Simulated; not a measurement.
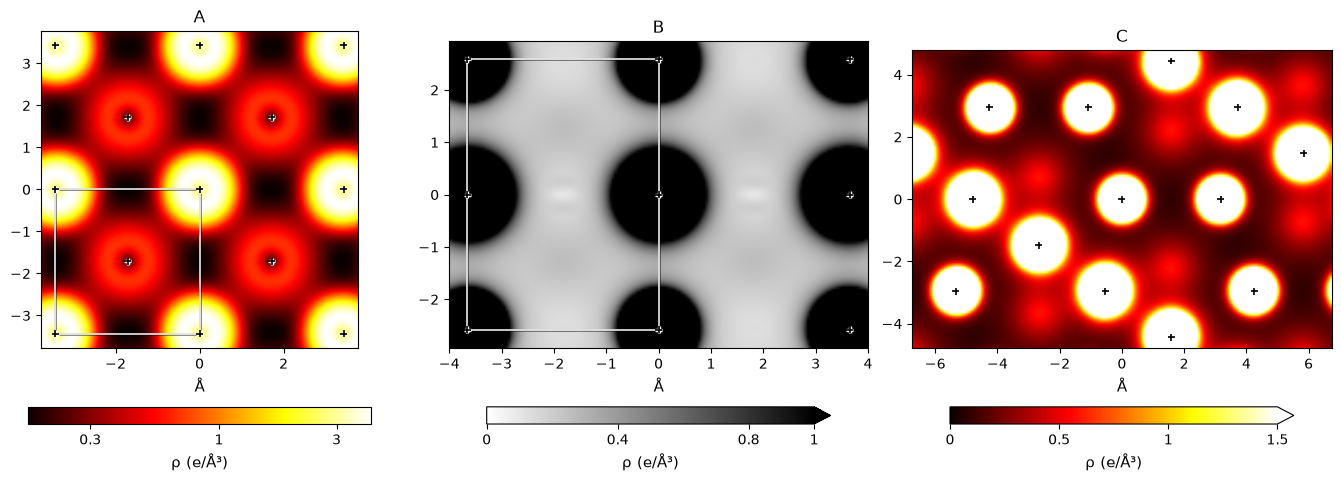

The valence pseudo-density of 3 systems, each on a plane through atoms (crosses mark nuclei in the plane).

Computed with DFT PBEsol, scalar-relativistic, plane waves, PAW.

System 1: Cu3Pd, the (110) plane of the conventional cell. Space group Pm-3m; computed without spin polarisation.

System 2: ZrB, the (001) plane of the conventional cell. Space group I4/mmm; changed on purpose from its base cell (uniaxial strain along c, a, b and atoms relaxed: +2.0 %); computed pressure about −2 GPa in this cell.

System 3: ScIr2, the (110) plane of the conventional cell. Space group R-3m; changed on purpose from its base cell (biaxial strain in the a-b plane, c and atoms relaxed: -1.0 %); computed pressure about 3 GPa in this cell; computed without spin polarisation.

> Match each panel to its system.

Panel A is system 2, ZrB: the plane holds Zr and B. Zr–B (2.43 Å): ρ is about 0.39 e/Å³ halfway. Panel B is system 1, Cu3Pd: the plane holds Cu and Pd. Cu–Pd (2.58 Å): ρ is about 0.33 e/Å³ halfway. Panel C is system 3, ScIr2: the plane holds Sc and Ir. Ir–Ir (2.59 Å): ρ at the midpoint is about 0.55 e/Å³.

Run times: 3 timed runs behind this (PBEsol cell relaxation; inputs of 4 to 6 atoms) took 66 to 92 s of wall time each, on one thread of Arm Neoverse V2. Launch command of the longest: `dft run input.yaml --threads 1 --pin off --max-ram 2560MiB --backend cpu --events-out ev --progress --plain --runs-dir out`. The hosts were shared, and the program was a development build.
